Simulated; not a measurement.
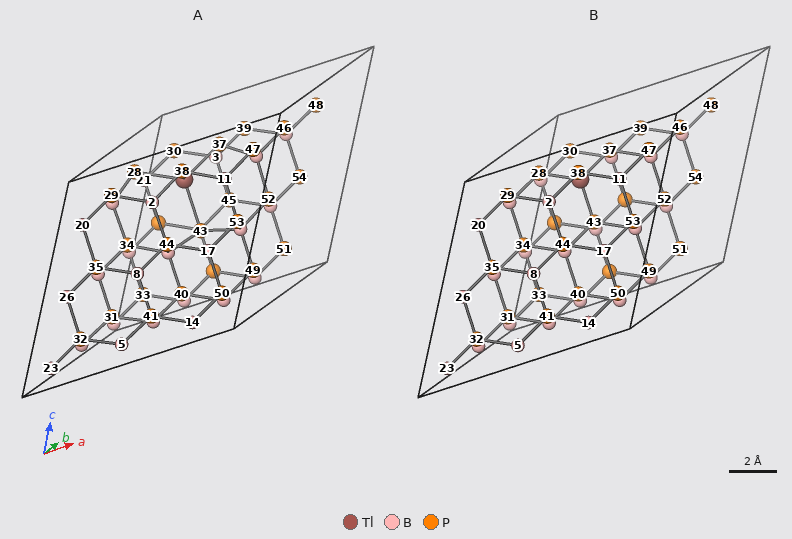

Two geometries of a defect cell of composition TlB26P27 (coarse preliminary run), drawn at one scale. One is the start of a relaxation, the other its converged end. The picture is a ball-and-stick view of the cell of the calculation (origin shifted), seen slightly off an axis.

These are results of DFT PBE, scalar-relativistic, plane waves, PAW, not measurements. Set-up: plane-wave cutoff 420 eV; k-point mesh 1 × 1 × 1; occupations gaussian; smearing width 0.01 eV; no spin polarisation; atoms relaxed in a fixed cell; force threshold 0.025 eV/Å; at most 45 steps.

Question: Which one is relaxed?

Answer: Structure A is the relaxed one. Case: Tl on a B site (a), charge +0, atoms relaxed at the host's cell. The energy falls by 9.561 eV per cell of the calculation in 5 accepted moves (6 points after the start). Largest force component: 9 eV/Å at the start, 0.0032 eV/Å at the end. 1 step only repeated the SCF at the same geometry. The largest moves, 0.40 Å, are those of P atoms. By element the largest moves are P 0.40 Å, B 0.06 Å. Tl stays in place. The cell doesn't change. Near-neighbour distances that change, for instance: P–Tl 1.969 → 2.371 Å, P–P 3.216 → 2.901 Å, B–P 1.969 → 1.901 Å, B–P 1.969 → 1.925 Å. Among the angles between lasting bonds that change: P–B–P 109.5° → 98.6°, Tl–P–B 109.5° → 99.0°, B–P–B 109.5° → 117.6°. The run took 18 s on 4 threads of Intel(R) Xeon(R) 6975P-C (Granite Rapids), on a shared host, peak memory 0.83 GiB.
